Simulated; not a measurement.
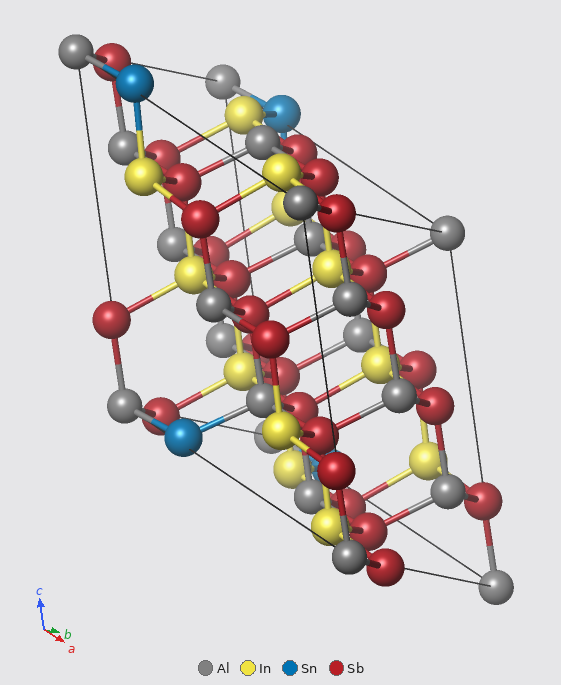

An orthographic ball-and-stick view of the structure, from a general direction. The wireframe shows the simulation cell. Cell: a = 11.124 Å, b = 11.124 Å, c = 11.124 Å, α = 109.37°, β = 109.52°, γ = 109.52°.

Explain the picture.

The stoichiometry is Al$_{8}$In$_{8}$SnSb$_{15}$. Its lattice is face-centred orthorhombic, its space group Fmm2 (No. 42). In the cell are 8 Al, 8 In, 1 Sn, 15 Sb, which makes 1 formula unit. Sn is surrounded by two Al and two In in a distorted tetrahedral arrangement (about 2.7 Å to Al, 2.9 Å to In). Sb sits among two Al and two In in a distorted tetrahedral arrangement (about 2.7 Å to Al, 2.8 to 2.9 Å to In). Al takes three kinds of site: four a cell with four Sb in a tetrahedral arrangement at about 2.7 Å; two a cell with four Sb in a tetrahedral arrangement at about 2.7 Å; two a cell with three Sb and one Sn in a tetrahedral arrangement (about 2.7 Å to Sb, 2.7 Å to Sn). In takes three kinds of site: two a cell with three Sb and one Sn in a distorted tetrahedral arrangement (about 2.8 to 2.9 Å to Sb, 2.9 Å to Sn); four a cell with four Sb in a tetrahedral arrangement at about 2.8 Å; two a cell with four Sb in a tetrahedral arrangement at about 2.8 Å. The bonds build a three-dimensional framework.

It goes back to a structure listed in the Materials Project, repeated into a supercell with a point defect put in. The atoms were relaxed in a fixed cell with DFT PBE, scalar-relativistic, plane waves, PAW.

Timing: the PBE relaxation behind this (32 atoms in its input) took 7.9 min (wall time) on 4 threads of Arm Neoverse V1, with a peak memory of 4.5 GiB. Launch command: `dft run input.yaml --threads 4 --pin off --max-ram 10240MiB --backend cpu --events-out ev --progress --plain --runs-dir out`. The host was shared, so the time is rough. The program was a development build.
